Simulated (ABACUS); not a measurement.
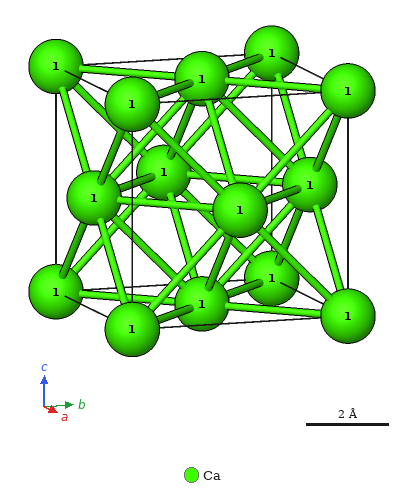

**Figure 1.** The structure (ball-and-stick view of the cell 4 times as large as that of the calculation, set on its symmetry axes, seen slightly off an axis; atoms are numbered from 1 in the order of the input). Near neighbours in the crystal (not all of them lie inside the picture): Ca has 12 Ca at 3.95 Å.

Ca: band-structure run

The run: band-structure run of Ca (1 atom in the cell). Method and program: Kohn-Sham DFT of a periodic cell, PBE, SPMS ONCV 1.0 PBE, no spin polarisation (ABACUS 3.10.1).

The structure derives from an entry of the Crystallography Open Database. It belongs to a series of runs on one base structure; here: bands on the converged density.

## What the program printed
```
ABACUS v3.10.1

               Atomic-orbital Based Ab-initio Computation at UStc

 ------------------------------------------------------------------------------------

 READING GENERAL INFORMATION
                           global_out_dir = OUT.Ca/
                           global_in_card = INPUT
                               pseudo_dir = ./
                              orbital_dir = ./
                                    DSIZE = 4
                                    GSIZE = 1

 READING UNITCELL INFORMATION
                                    ntype = 1
                  lattice constant (Bohr) = 1.88973
              lattice constant (Angstrom) = 1

 READING ATOM TYPE 1
                               atom label = Ca
                      L=0, number of zeta = 3
                      L=1, number of zeta = 2
                      L=2, number of zeta = 2
             number of atom for this type = 1

                        TOTAL ATOM NUMBER = 1
DIRECT COORDINATES
    atom                   x                   y                   z     mag                  vx                  vy                  vz
taud_Ca1            0.0000000000        0.0000000000        0.0000000000  0.0000        0.0000000000        0.0000000000        0.0000000000

                          Volume (Bohr^3) = 294.442
                             Volume (A^3) = 43.6317

 Lattice vectors: (Cartesian coordinate: in unit of a_0)
              -2.7942                  +0             +2.7942
                   +0             +2.7942             +2.7942
              -2.7942             +2.7942                  +0
 Reciprocal vectors: (Cartesian coordinate: in unit of 2 pi/a_0)
            -0.178942           -0.178942           +0.178942
            +0.178942           +0.178942           +0.178942
            -0.178942           +0.178942           -0.178942
 The esolver type has been set to : ksdft_lcao

                PAO radial cut off (Bohr) = 10

 Read in pseudopotential file is 20_Ca_10_2.3_2.7_pbe_n_v1.0.upf
                     pseudopotential type = NC
          exchange-correlation functional = PBE
                 nonlocal core correction = 1
                        valence electrons = 10
                                     lmax = 2
                           number of zeta = 3
                     number of projectors = 6
                           L of projector = 0
                           L of projector = 0
                           L of projector = 1
                           L of projector = 1
                           L of projector = 2
                           L of projector = 2
     initial pseudo atomic orbital number = 5

 SETUP THE ELECTRONS NUMBER
            electron number of element Ca = 10
      total electron number of element Ca = 10
            AUTOSET number of electrons:  = 10
                           occupied bands = 5
                                   NLOCAL = 19
                                   NBANDS = 15
                                   NBANDS = 15
                                   NLOCAL = 19

%%%%%%%%%%%%%%%%%%%%%%%%%%%%%%%%%%%%%%%%%%%%%%%%%%%%%%%%%%%%%%%%%%%%%%%%%%%%%%%%%%%%%%%%%%%%%%%%%%%%%%%%%%
 Warning: the number of valence electrons in pseudopotential > 2 for Ca: [Ar] 4s2
 Pseudopotentials with additional electrons can yield (more) accurate outcomes, but may be less efficient.
 If you're confident that your chosen pseudopotential is appropriate, you can safely ignore this warning.
%%%%%%%%%%%%%%%%%%%%%%%%%%%%%%%%%%%%%%%%%%%%%%%%%%%%%%%%%%%%%%%%%%%%%%%%%%%%%%%%%%%%%%%%%%%%%%%%%%%%%%%%%%

 SETUP THE PLANE WAVE BASIS
 energy cutoff for charge/potential (unit:Ry) = 400
            fft grid for charge/potential = [ 48, 48, 48 ]
                        fft grid division = [ 4, 4, 4 ]
        big fft grid for charge/potential = [ 12, 12, 12 ]
                                     nbxx = 432
                                     nrxx = 27648

 SETUP PLANE WAVES FOR CHARGE/POTENTIAL
                    number of plane waves = 39693
                         number of sticks = 1531

 PARALLEL PW FOR CHARGE/POTENTIAL
     PROC   COLUMNS(POT)             PW
        1            382           9922
        2            383           9923
        3            383           9924
        4            383           9924
 --------------- sum -------------------
        4           1531          39693
                            number of |g| = 378
                                  max |g| = 36.1189
                                  min |g| = 0.0960608

----------- Double Check Mixing Parameters Begin ------------
mixing_type: broyden
mixing_beta: 0.7
mixing_gg0: 1
mixing_gg0_min: 0.1
mixing_ndim: 8
----------- Double Check Mixing Parameters End ------------

 SETUP K-POINTS
                                    nspin = 1
                                   nkstot = 102
K-POINTS DIRECT COORDINATES
 KPOINTS    DIRECT_X    DIRECT_Y    DIRECT_Z  WEIGHT
       1  0.00000000  0.00000000  0.00000000  1.0000
       2  0.05000000  0.00000000  0.05000000  1.0000
       3  0.10000000  0.00000000  0.10000000  1.0000
       4  0.15000000  0.00000000  0.15000000  1.0000
       5  0.20000000  0.00000000  0.20000000  1.0000
       6  0.25000000  0.00000000  0.25000000  1.0000
       7  0.30000000  0.00000000  0.30000000  1.0000
       8  0.35000000  0.00000000  0.35000000  1.0000
       9  0.40000000  0.00000000  0.40000000  1.0000
      10  0.45000000  0.00000000  0.45000000  1.0000
      11  0.50000000  0.00000000  0.50000000  1.0000
      12  0.50000000  0.02500000  0.52500000  1.0000
      13  0.50000000  0.05000000  0.55000000  1.0000
      14  0.50000000  0.07500000  0.57500000  1.0000
      15  0.50000000  0.10000000  0.60000000  1.0000
      16  0.50000000  0.12500000  0.62500000  1.0000
      17  0.50000000  0.15000000  0.65000000  1.0000
      18  0.50000000  0.17500000  0.67500000  1.0000
      19  0.50000000  0.20000000  0.70000000  1.0000
      20  0.50000000  0.22500000  0.72500000  1.0000
      21  0.50000000  0.25000000  0.75000000  1.0000
      22  0.48750000  0.26250000  0.75000000  1.0000
      23  0.47500000  0.27500000  0.75000000  1.0000
      24  0.46250000  0.28750000  0.75000000  1.0000
      25  0.45000000  0.30000000  0.75000000  1.0000
      26  0.43750000  0.31250000  0.75000000  1.0000
      27  0.42500000  0.32500000  0.75000000  1.0000
      28  0.41250000  0.33750000  0.75000000  1.0000
      29  0.40000000  0.35000000  0.75000000  1.0000
      30  0.38750000  0.36250000  0.75000000  1.0000
[... 72 further k points ...]

           k-point number in this process = 102
       minimum distributed K point number = 102

[... K-POINTS CARTESIAN COORDINATES: 102 rows ...]

[... K-POINTS DIRECT COORDINATES: 102 rows ...]

 SETUP PLANE WAVES FOR WAVE FUNCTIONS
     energy cutoff for wavefunc (unit:Ry) = 100
              fft grid for wave functions = [ 48, 48, 48 ]
                    number of plane waves = 5985
                         number of sticks = 433

 PARALLEL PW FOR WAVE FUNCTIONS
     PROC   COLUMNS(POT)             PW
        1            109           1498
        2            108           1495
        3            108           1497
        4            108           1495
 --------------- sum -------------------
        4            433           5985

 SET NONLOCAL PSEUDOPOTENTIAL PROJECTORS
 max number of nonlocal projetors among all species is 6

 -------------------------------------------
 NONSELF-CONSISTENT
 -------------------------------------------

 SETUP SEARCHING RADIUS FOR PROGRAM TO SEARCH ADJACENT ATOMS
                  longest orb rcut (Bohr) = 9
   longest nonlocal projector rcut (Bohr) = 2.7
                     search radius (Bohr) = 23.4
              searching radius is (Bohr)) = 23.4
         searching radius unit is (Bohr)) = 1.89
                         PeriodicBoundary = 1
                        Radius(unit:lat0) = 12.4
                                   glayer = [ 5, 5, 5 ]
                             glayer_minus = [ 4, 4, 4 ]

Find the coordinate range of the input atom(unit:lat0).
                                  min_tau = [ -22.4, -22.4, -22.4 ]
                                  max_tau = [ 22.4, 22.4, 22.4 ]
                                BoxNumber = [ 9, 9, 9 ]

 SETUP EXTENDED REAL SPACE GRID FOR GRID INTEGRATION
                          real space grid = [ 48, 48, 48 ]
                 big cell numbers in grid = [ 12, 12, 12 ]
             meshcell numbers in big cell = [ 4, 4, 4 ]
                        extended fft grid = [ 18, 18, 18 ]
                dimension of extened grid = [ 49, 49, 49 ]
                            UnitCellTotal = 125
              Atom number in sub-FFT-grid = 1
    Local orbitals number in sub-FFT-grid = 19
                                ParaV.nnr = 8500
                                 init_chg = file
 try to read charge from file
 Read in the charge density: OUT.Ca//Ca-CHARGE-DENSITY.restart

 LCAO ALGORITHM --------------- ION=   1  ELEC=   1--------------------------------
[... levels at 102 k points of this process ...]

 Density error is 0.00000000000
----------------------------------------------------------
     Energy           Rydberg                 eV
----------------------------------------------------------
 E_KohnSham     -77.5466112696       -1055.0757738582
 E_KS(sigma->0) -77.5456578834       -1055.0628023722
 E_Harris       -77.5466112696       -1055.0757738582
 E_band         -12.9878297891       -176.7084897853
 E_one_elec     -39.4731758601       -537.0601098533
 E_Hartree      20.1181908332        273.7220287835
 E_xc           -14.7747075744       -201.0202092952
 E_Ewald        -43.4150118958       -590.6915405213
 E_entropy(-TS) -0.0019067726        -0.0259429720
 E_descf        0.0000000000         0.0000000000
 E_exx          0.0000000000         0.0000000000
 E_Fermi        0.3588609526         4.8825537449
----------------------------------------------------------

 charge density convergence is achieved
 final etot is -1055.0757739 eV
 EFERMI = 4.8825537449 eV

 STATE ENERGY(eV) AND OCCUPATIONS    NSPIN == 1
 1/102 kpoint (Cartesian) = 0.0000 0.0000 0.0000 (1233 pws)
       1       -37.3349      0.0196078
       2       -18.2478      0.0196078
       3       -18.2478      0.0196078
       4       -18.2478      0.0196078
       5       0.829473      0.0196078
       6        7.07095    1.92441e-21
       7        7.07095    1.92441e-21
       8        7.07095    1.92441e-21
       9        8.08752    2.84747e-30
      10        8.08752    2.84747e-30
      11        17.9681        0.00000
      12        17.9681        0.00000
      13        17.9681        0.00000
      14        19.3181        0.00000
      15        19.3181        0.00000

 2/102 kpoint (Cartesian) = -0.017894 0.0000 0.0000 (1245 pws)
       1       -37.3345      0.0196078
       2       -18.2507      0.0196078
       3       -18.2489      0.0196078
       4       -18.2489      0.0196078
       5       0.884829      0.0196078
       6        7.02005    5.32533e-21
       7        7.09307    1.23638e-21
       8        7.09307    1.23638e-21
       9        8.03799    7.66681e-30
      10        8.10224    2.12140e-30
      11        17.3099        0.00000
      12        17.3099        0.00000
      13        17.7305        0.00000
      14        18.9602        0.00000
      15        20.0624        0.00000

 3/102 kpoint (Cartesian) = -0.035788 0.0000 0.0000 (1244 pws)
       1       -37.3334      0.0196078
       2       -18.2592      0.0196078
       3       -18.2520      0.0196078
       4       -18.2520      0.0196078
       5        1.04955      0.0196078
       6        6.87470    9.74654e-20
       7        7.15998    3.24328e-22
       8        7.15998    3.24328e-22
       9        7.89104    1.44902e-28
      10        8.14525    8.97499e-31
      11        16.3236        0.00000
      12        16.3236        0.00000
      13        17.1659        0.00000
      14        18.1329        0.00000
      15        20.4880        0.00000

 4/102 kpoint (Cartesian) = -0.053683 0.0000 0.0000 (1243 pws)
       1       -37.3317      0.0196078
       2       -18.2723      0.0196078
       3       -18.2570      0.0196078
       4       -18.2570      0.0196078
       5        1.31943      0.0196078
       6        6.65657    7.64770e-18
       7        7.27313    3.37393e-23
       8        7.27313    3.37393e-23
       9        7.65543    1.61272e-26
      10        8.21313    2.30874e-31
      11        15.3667        0.00000
      12        15.3667        0.00000
      13        16.5160        0.00000
      14        17.2657        0.00000
      15        18.3431        0.00000

 5/102 kpoint (Cartesian) = -0.071577 0.0000 0.0000 (1243 pws)
       1       -37.3296      0.0196078
       2       -18.2885      0.0196078
       3       -18.2632      0.0196078
       4       -18.2632      0.0196078
       5        1.68686      0.0196078
       6        6.39762    1.35755e-15
       7        7.35205    6.96038e-24
       8        7.43437    1.34150e-24
       9        7.43437    1.34150e-24
      10        8.30026    4.04244e-32
      11        14.4733    9.72519e-86
      12        14.4733    9.72519e-86
      13        15.8969        0.00000
      14        16.5536        0.00000
      15        16.5960        0.00000

 6/102 kpoint (Cartesian) = -0.089471 0.0000 0.0000 (1247 pws)
       1       -37.3273      0.0196078
       2       -18.3063      0.0196078
       3       -18.2701      0.0196078
       4       -18.2701      0.0196078
       5        2.13980      0.0196078
       6        6.13130    2.79253e-13
       7        7.01195    6.26264e-21
       8        7.64500    1.98652e-26
       9        7.64500    1.98652e-26
      10        8.39891    5.62055e-33
      11        13.6502    1.37193e-78
      12        13.6502    1.37193e-78
      13        14.8037    1.31415e-88
      14        15.6690        0.00000
      15        16.1573        0.00000

[... levels at 96 further k points ...]

 --------------------------------------------
 !FINAL_ETOT_IS -1055.075773858235 eV
 --------------------------------------------

 Output bands in file: OUT.Ca/BANDS_1.dat
```

## Standard output
```
ABACUS v3.10.1

               Atomic-orbital Based Ab-initio Computation at UStc

%%%%%%%%%%%%%%%%%%%%%%%%%%%%%%%%%%%%%%%%%%%%%%%%%%%%%%%%%%%%%%%%%%%%%%%%%%%%%%%%%%%%%%%%%%%%%%%%%%%%%%%%%
 Warning: the number of valence electrons in pseudopotential > 2 for Ca: [Ar] 4s2
 Pseudopotentials with additional electrons can yield (more) accurate outcomes, but may be less efficient.
 If you're confident that your chosen pseudopotential is appropriate, you can safely ignore this warning.
%%%%%%%%%%%%%%%%%%%%%%%%%%%%%%%%%%%%%%%%%%%%%%%%%%%%%%%%%%%%%%%%%%%%%%%%%%%%%%%%%%%%%%%%%%%%%%%%%%%%%%%%%

 UNIFORM GRID DIM        : 48 * 48 * 48
 UNIFORM GRID DIM(BIG)   : 12 * 12 * 12
 ---------------------------------------------------------
 ---------------------------------------------------------
 SPIN    KPOINTS         PROCESSORS  THREADS     NBASE
 1       102             4           4           19
 ---------------------------------------------------------
 Use Systematically Improvable Atomic bases
 ---------------------------------------------------------
 ELEMENT ORBITALS        NBASE       NATOM       XC
 Ca      3s2p2d-9au      19          1
 ---------------------------------------------------------
 Initial plane wave basis and FFT box
 ---------------------------------------------------------
 -------------------------------------------
 NONSELF-CONSISTENT :
 -------------------------------------------
 START CHARGE      : file
 ITER       ETOT/eV          EDIFF/eV         DRHO     TIME/s
 GE1     -1.05507577e+03   0.00000000e+00   0.0000e+00   0.23
```

This output came from the following input.

## The input
```
INPUT_PARAMETERS
suffix              Ca
calculation         nscf
basis_type          lcao
pseudo_dir          ./
orbital_dir         ./
symmetry            -1
dft_functional      pbe
ecutwfc             100.0
pseudo_rcut         10
nspin               1
nbands              15
ks_solver           genelpa
smearing_method     fd
smearing_sigma      0.00367493
scf_thr             1e-07
scf_nmax            100
mixing_type         broyden
mixing_beta         0.7
init_chg            file
out_band            1
```

## File STRU
```
ATOMIC_SPECIES
Ca 40.0780 20_Ca_10_2.3_2.7_pbe_n_v1.0.upf

NUMERICAL_ORBITAL
Ca_confined-atom_9au_3s2p2d.orb

LATTICE_CONSTANT
1.8897261246

LATTICE_VECTORS
-2.7942000000 0.0000000000 2.7942000000
0.0000000000 2.7942000000 2.7942000000
-2.7942000000 2.7942000000 0.0000000000

ATOMIC_POSITIONS
Direct

Ca
0.0
1
0.0000000000 0.0000000000 0.0000000000 1 1 1
```

## File KPT
```
K_POINTS
12
Line
0.00000000 0.00000000 0.00000000 10 // G
0.50000000 0.00000000 0.50000000 10 // X
0.50000000 0.25000000 0.75000000 10 // W
0.37500000 0.37500000 0.75000000 10 // K
0.00000000 0.00000000 0.00000000 10 // G
0.50000000 0.50000000 0.50000000 10 // L
0.62500000 0.25000000 0.62500000 10 // U
0.50000000 0.25000000 0.75000000 10 // W
0.50000000 0.50000000 0.50000000 10 // L
0.37500000 0.37500000 0.75000000 1 // K
0.62500000 0.25000000 0.62500000 10 // U
0.50000000 0.00000000 0.50000000 1 // X
```

Launched with:
```bash
OMP_NUM_THREADS=1 mpirun -np 4 abacus > log
```

## Key numbers

- outcome: converged
- space group (tolerance 0.01 Å): Fm-3m (225)
- electrons treated: 10
- Fermi energy of the self-consistent step: 4.848 eV
- hardware: 4 threads of AMD EPYC (Zen 4), 16 GiB of memory available, shared host
- wall time: 0.6 s (CPU time 2.1 s)
- peak memory: 0.36 GiB

## Notes

Points of doubt noted for this run: home made orbitals.
